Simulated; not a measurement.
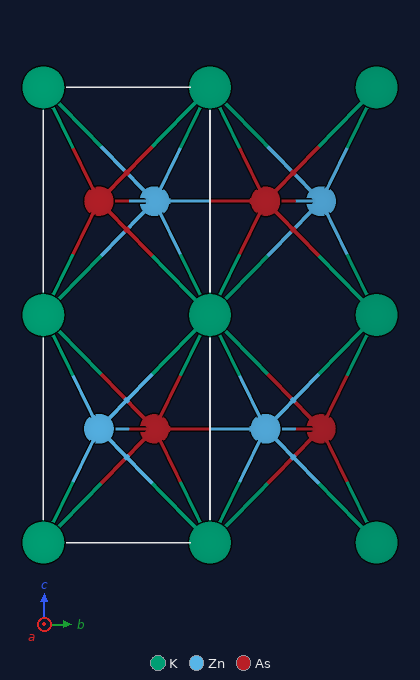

Projection along an edge of the hexagonal mesh, stacking direction c upwards. Every atom sits on one of the three columns of the mesh; call them A, B, C in the order in which they first turn up. The sequence starts with the first layer at or above the cell's origin.

The compound is KZnAs (space group P6_3/mmc, No. 194), taken as coordinates from a relaxation at fixed volume with DFT r2SCAN, scalar-relativistic, plane waves, PAW.

> List the layers of one repeat.

K(A) – As(B)+Zn(C) – K(A) – Zn(B)+As(C) (four layers in 9.85 Å).

> How are the As layers alone stacked?

As layers alone: BC, the hexagonal type.

> Which positions between or in the As layers do the other atoms fill?

K: two octahedral sites; Zn: two in-plane triangular sites, counted in one hexagonal cell.

Heights of the layers:

```
layer  atoms (column)  height (Å)  to next (Å)
    1            K(A)        0.00         2.46
    2     As(B)+Zn(C)        2.46         2.46
    3            K(A)        4.93         2.46
    4     Zn(B)+As(C)        7.39         2.46
```

Timing: the r2SCAN fixed-volume relaxation behind this (6 atoms in its input) needed 2.1 min (wall time) on one thread (processor not recorded). The program was a development build.
